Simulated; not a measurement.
System: Ti₃AlN, space group Pm-3m (No. 221).

Structure:
```
Ti Al N
1.0
     4.11701    0.00000    0.00000
     0.00000    4.11701    0.00000
     0.00000    0.00000    4.11701
Ti Al N
3 1 1
Cartesian
  0.0000 2.0585 2.0585
  2.0585 2.0585 0.0000
  2.0585 0.0000 2.0585
  0.0000 0.0000 0.0000
  2.0585 2.0585 2.0585
```

Method: plane-wave DFT, no spin polarisation; energies at scaled volumes of the given cell, shape and fractions fixed, counted from the fit's minimum, third-order Birch-Murnaghan fit. Level: PBE.

- k mesh: 7×7×7
- occupations: Fermi–Dirac
- smearing width: 0.05 eV
- potentials: built-in PAW
- wave cutoff: 420 eV
- density cutoff: 1680 eV

What does the calculation give for the energy and pressure against volume? The volume takes the values 13.12, 13.40, 13.68, 13.96, 14.24, 14.51, 14.79 Å³/atom.

A third-order Birch–Murnaghan fit gives V0 = 14.06 Å³/atom, B0 = 162 GPa and B′ = 4.1. The energy is 35.52 meV/atom at volume 13.12 Å³/atom and 17.83 meV/atom at 14.79 Å³/atom; the lowest computed point is at volume 13.96 Å³/atom (0.37 meV/atom). The pressure falls from 12.87 GPa at volume 13.12 Å³/atom to −7.42 GPa at 14.79 Å³/atom, and changes sign near 14.06 Å³/atom.

```json
{"volume (Å³/atom)": "13.12", "energy (meV/atom)": "35.52", "pressure (GPa)": "12.87"}
{"volume (Å³/atom)": "13.40", "energy (meV/atom)": "16.92", "pressure (GPa)": "8.57"}
{"volume (Å³/atom)": "13.68", "energy (meV/atom)": "5.43", "pressure (GPa)": "4.69"}
{"volume (Å³/atom)": "13.96", "energy (meV/atom)": "0.37", "pressure (GPa)": "1.18"}
{"volume (Å³/atom)": "14.24", "energy (meV/atom)": "1.11", "pressure (GPa)": "-1.98"}
{"volume (Å³/atom)": "14.51", "energy (meV/atom)": "7.10", "pressure (GPa)": "-4.84"}
{"volume (Å³/atom)": "14.79", "energy (meV/atom)": "17.83", "pressure (GPa)": "-7.42"}
```

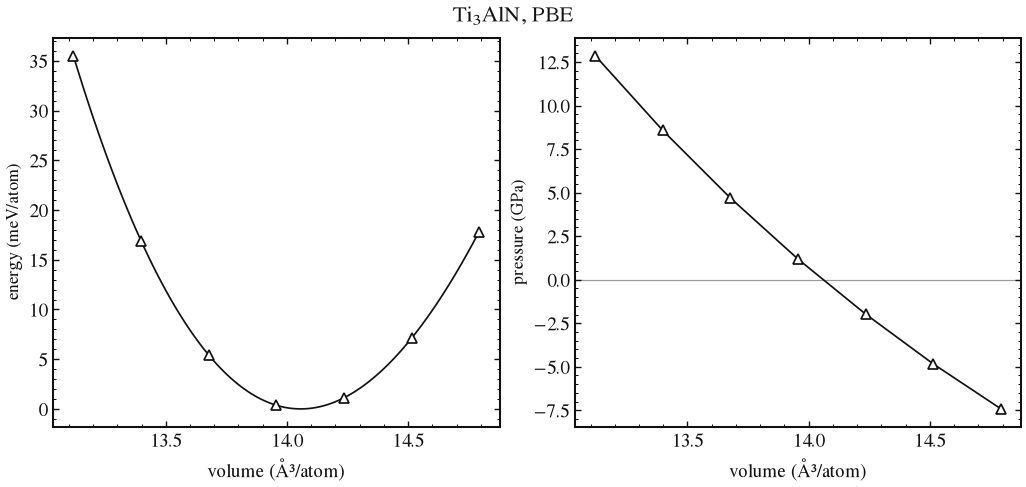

Time and hardware: a run of the PBE equation of state behind this (5 atoms in its input) needed 11 s of wall time on 2 threads of Arm Neoverse V1. The host was shared, and the program was a development build.
